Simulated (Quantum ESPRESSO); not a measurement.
**W (slab): density, localisation and related maps**

```
W
1.0
     2.76660    0.00000    0.00000
    -0.92220    2.60838    0.00000
     0.00000    0.00000   24.03569
W
5
Direct
  0.50000 0.50000 0.31204
  0.00000 0.00000 0.40602
  0.50000 0.50000 0.50000
  0.00000 0.00000 0.59398
  0.50000 0.50000 0.68796
```

Not relaxed (largest force 0.8 eV/Å).

Level of theory: Quantum ESPRESSO, Kohn-Sham DFT of a periodic cell, PBE, JTH 2.0 PBE.

In a pseudopotential calculation such maps are meaningful between the atoms, not at the nuclei.

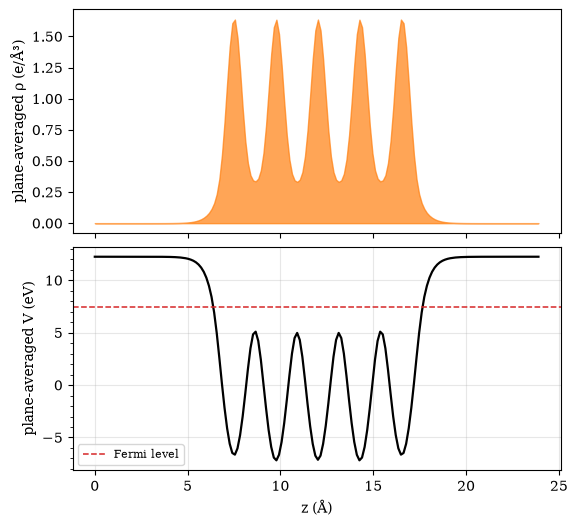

Figure 1. Plane average of the electrostatic potential (local pseudopotential plus Hartree) felt by an electron and of the valence electron density across the slab.

Q: How far above the Fermi level of the calculation is the vacuum level?

A: 4.7 eV.

Q: What are the slab's thickness and the vacuum gap?

A: The outermost nuclei are 9.0 Å apart, in 5 atomic planes; the rest of the cell's height, 15.0 Å, is vacuum.

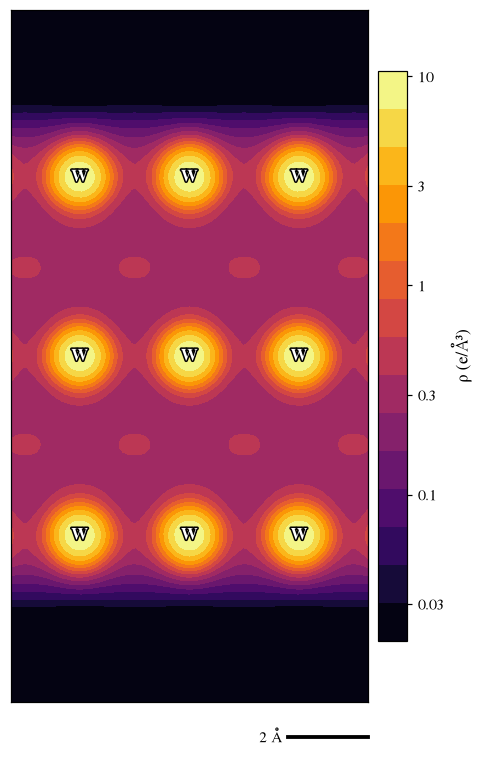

Figure 2. Valence pseudo-density on the (100) plane of the calculation cell, a cut from vacuum to vacuum.

Q: What do the fields say about this system?

A: The plane passes through W nuclei.
W–W (2.77 Å): ρ at the midpoint is about 0.41 e/Å³.
The density dies away to nearly zero in the vacuum.

Cost: the Quantum ESPRESSO run behind this took 54 s on 2 MPI ranks of Arm Neoverse V1. The host was shared with other jobs. Quantum ESPRESSO was version 7.5.
